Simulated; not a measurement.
**A point defect in SnO: densities and their changes**

Supercell: a = 10.95 Å, b = 10.95 Å, c = 11.60 Å, α = 118.18°, β = 90.00°, γ = 90.00°.

These are results of an electronic-structure code, DFT PBE, scalar-relativistic, plane waves, PAW, not measurements.

Core electrons are frozen (PAW), so the maps are meaningful between the atoms, not at the nuclei.

## 1. The defect

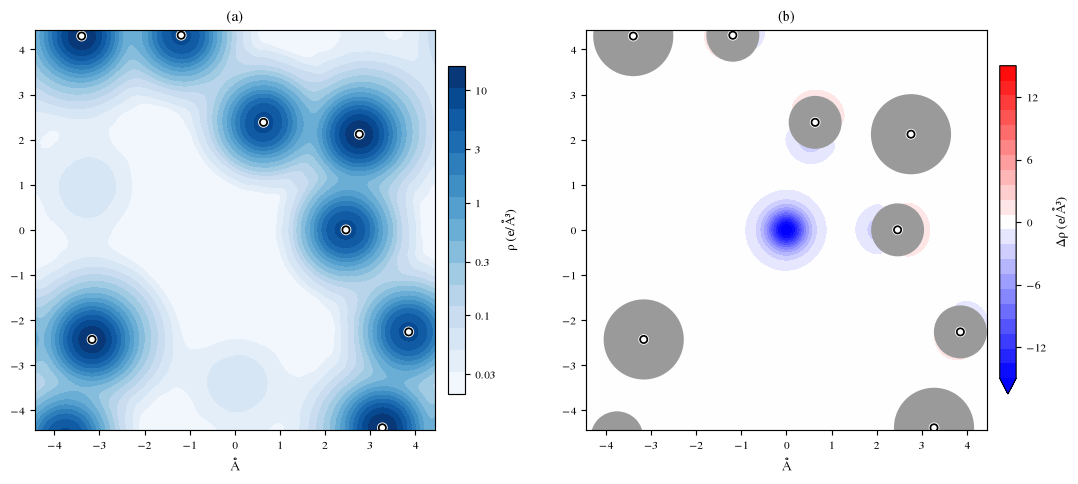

A point defect in SnO, in a 64-site supercell (relaxed): (a) valence pseudo-density and (b) its difference from the perfect crystal, on a plane through the defect site (centre) and two of its neighbours; periodic copies of the defect may show near the edges. Circles mark nuclei; grey discs cover the cores in (b).

Host space group Cmce; k mesh 1×1×1 (Γ alone, too coarse to place levels well against the band edges), Gaussian smearing of 0.05 eV; spin-polarised. The host cell comes from a database of computed structures, not from a measurement. The defect started at one place with small seeded moments; other sites and spin states weren't tried.

Which defect is it: an oxygen vacancy, interstitial Li or a tin vacancy?

Answer. A tin vacancy: the site holds no atom, and the density that its bonds or shells gave is missing. Counted by group (filled d shells left out), the cell holds 4 valence electrons fewer than the perfect one, and no moment.

## 2. States near the Fermi level

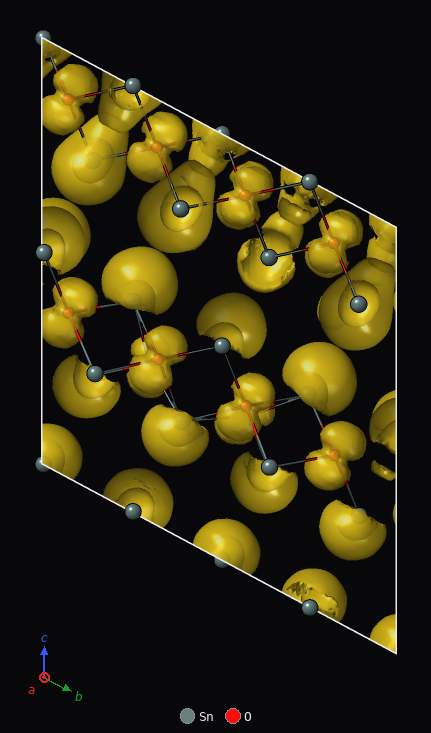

A tin vacancy in SnO (64-site supercell, relaxed). Density of the Kohn–Sham states between +0.24 and +0.30 eV from the Fermi level (set midway between the highest filled and lowest empty level), scaled to one electron: yellow surface at 0.002 1/Å³, in the supercell (defect at the centre) seen along the a axis.

Is this a localised defect state, and where does it sit?

Answer. The summed density of these states is spread over much of the cell: under 10 % lies on the four atoms within 2.6 Å of the site, out of 63.
- Shares are sums over atomic cells sized by the Bader volumes.
- Projected on a minimal set of atomic orbitals, a measure other than the cells, its character is O 2p (50 %) and Sn 5s (45 %).
- The window holds 2 spin-orbitals, empty.
- The perfect supercell's gap on this k mesh is 0.5 eV (semilocal functionals narrow gaps, and a coarse mesh can miss the band edges).

## 3. Another window

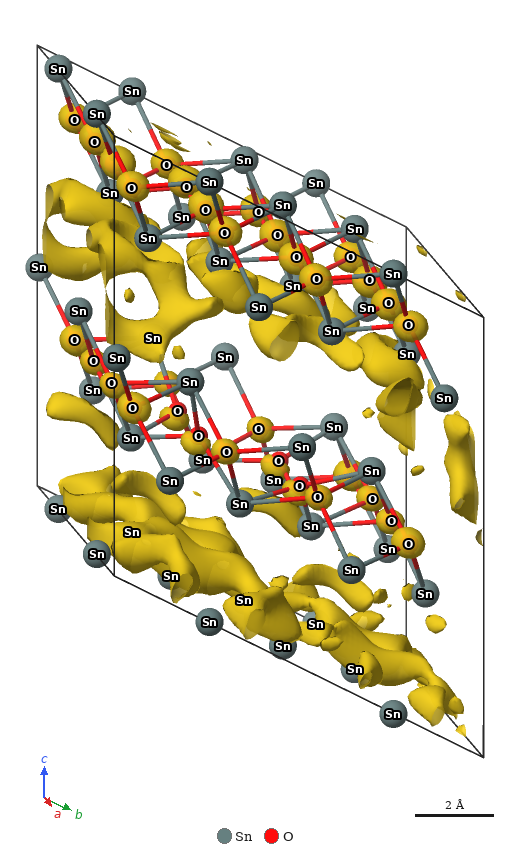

A tin vacancy in SnO (64-site supercell, relaxed). Density of the Kohn–Sham states between +0.91 and +0.99 eV from the Fermi level (set midway between the highest filled and lowest empty level), scaled to one electron: yellow surface at 0.002 1/Å³, in the supercell (defect at the centre) seen slightly off an axis.

Is this a localised defect state, and where does it sit?

Answer. The summed density of these states is spread over much of the cell: under 10 % lies on the four atoms within 2.6 Å of the site, out of 63. Shares are sums over atomic cells sized by the Bader volumes. Projected on a minimal set of atomic orbitals, a measure other than the cells, its character is Sn 5p (85 %) and O 2s (15 %). The window holds 4 spin-orbitals, empty. The perfect supercell's gap on this k mesh is 0.5 eV (semilocal functionals narrow gaps, and a coarse mesh can miss the band edges).

## 4. Changing the charge

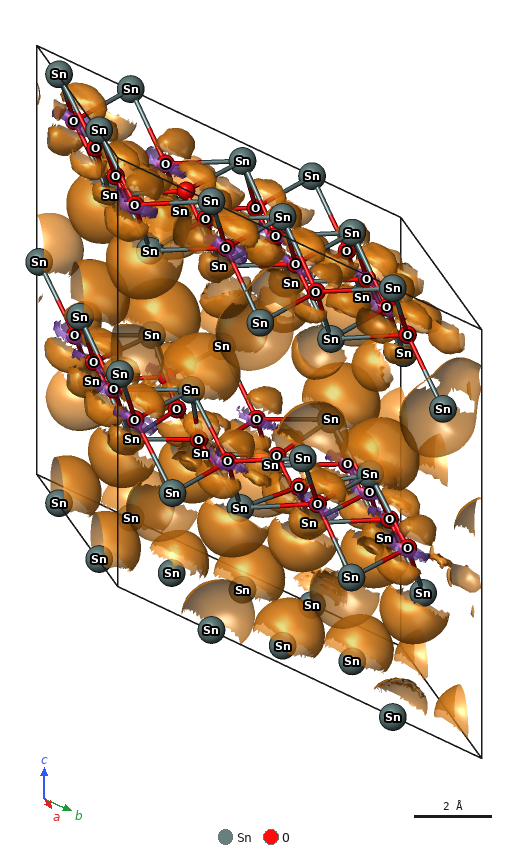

A tin vacancy in SnO (64-site supercell, charge −2 at the neutral defect's positions). Change of density from the neutral defect, for each electron added, positive where density is gained: orange surfaces at +0.002 and purple ones at −0.002 1/Å³, in the supercell (defect at the centre) seen slightly off an axis (the regions close to the nuclei are left out). Cores are masked to 0.9 Å (Sn) and 0.6 Å (O).

Host space group Cmce; k mesh 1×1×1 (Γ alone, too coarse to place levels well against the band edges), Gaussian smearing of 0.05 eV; spin-polarised; the charge is compensated by a uniform background, with no correction for the cell's size. The host cell comes from a database of computed structures, not from a measurement. The defect started at one place with small seeded moments; other sites and spin states weren't tried.

Does the defect hold the charge?

Answer. The map is the change of the whole density, so it holds the host's screening as well as the carrier: under 10 % of it stands above the even share that like atoms far from the site hold, and under 10 % lies on the four atoms within 2.6 Å of the site, out of 63.
Shares are sums over atomic cells sized by the Bader volumes.
Neither charge state keeps a moment in this calculation.

Run times: 98 s (neutral defect), 7.4 s (perfect supercell), 50 s (state densities) and 98 s (charged defect), on 8 threads of Arm Neoverse V1 (shared host).
